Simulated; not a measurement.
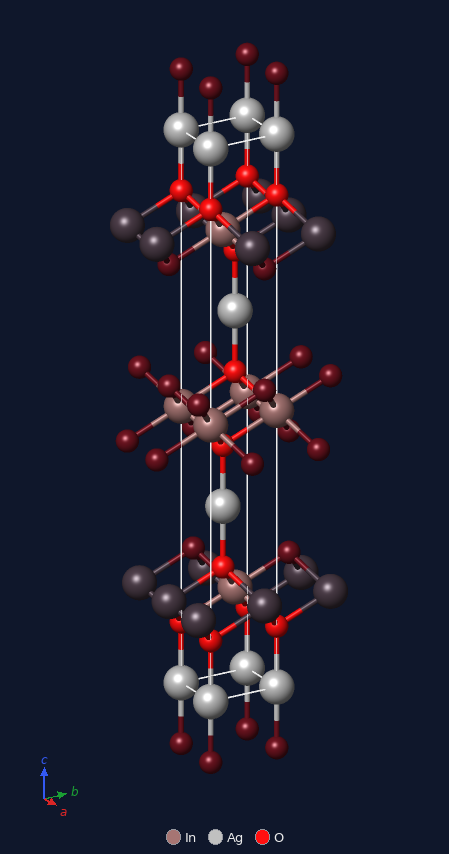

View slightly off an axis, drawn as a ball-and-stick model. The parallelepiped is the conventional unit cell. Bonds that leave the box are completed with the atoms at their other ends, in fainter colours.

InAgO2, delafossite (3R) type, space group R-3m (No. 166), a = 3.284 Å, b = 3.284 Å, c = 18.951 Å, α = 90.00°, β = 90.00°, γ = 120.00°. Source of the structure: a structure as deposited in the Crystallography Open Database. Earlier steps of the study may have refined or changed the cell and positions. It was run through an electronic-structure code as a DFT input.

This one geometry was computed with an electronic-structure code (DFT, plane waves, PAW) at six levels of theory: r2SCAN, PBE with spin-orbit coupling, LDA, HSE06, dielectric-dependent PBE0 (fraction 1/eps_inf of PBE) and PBE. It was relaxed beforehand with r2SCAN.

**Which level gives the highest pressure at this volume, and what does that say about its equilibrium volume?**

Highest: PBE with spin-orbit coupling (4.6 GPa) and PBE (4.7 GPa), which points to the largest equilibrium volume. Lowest, with the smallest volume: LDA (-5.6 GPa). Levels within 0.5 GPa of each other can't be told apart.

**How does the band gap change with the level of theory?**

LDA: a gap of 0.26 eV, indirect; PBE with spin-orbit coupling: a gap of 0.33 eV, indirect; PBE: a gap of 0.33 eV, indirect; r2SCAN: a gap of 0.73 eV, indirect; HSE06: a gap of 1.62 eV, indirect; dielectric-dependent PBE0 (fraction 1/eps_inf of PBE): a gap of 1.72 eV, indirect.

**Collect the results in a table.**

| level | cutoff (eV) | k-mesh of the run's cell | gap (eV) | pressure (GPa) |
| --- | --- | --- | --- | --- |
| r2SCAN | 500 | 10×10×10 | 0.73 | 0.0 |
| PBE with spin-orbit coupling | 420 | 10×10×10 | 0.33 | 4.6 |
| LDA | 420 | 10×10×10 | 0.26 | -5.6 |
| HSE06 | 420 | 6×6×6 | 1.62 | 0.2 |
| dielectric-dependent PBE0 (fraction 1/eps_inf of PBE) | 420 | 6×6×6 | 1.72 | 1.4 |
| PBE | 420 | 10×10×10 | 0.33 | 4.7 |

Gaps are taken on the k-mesh, the band path or extra points of each run.

Cost: 6 timed runs behind this (inputs of 4 atoms) took 20 s to 12 min of wall time each (median 84 s), on 2 threads (processor not recorded). Among them: PBE band structure, 20 s; LDA single point, 25 s; r2SCAN single point, 39 s; HSE06 single point, 12 min. Launch command: `dft run input.yaml --threads 2 --pin off --max-ram 2211MiB --backend cpu --events-out ev --progress --plain --runs-dir out`. This isn't a like-for-like benchmark. The program was a development build.
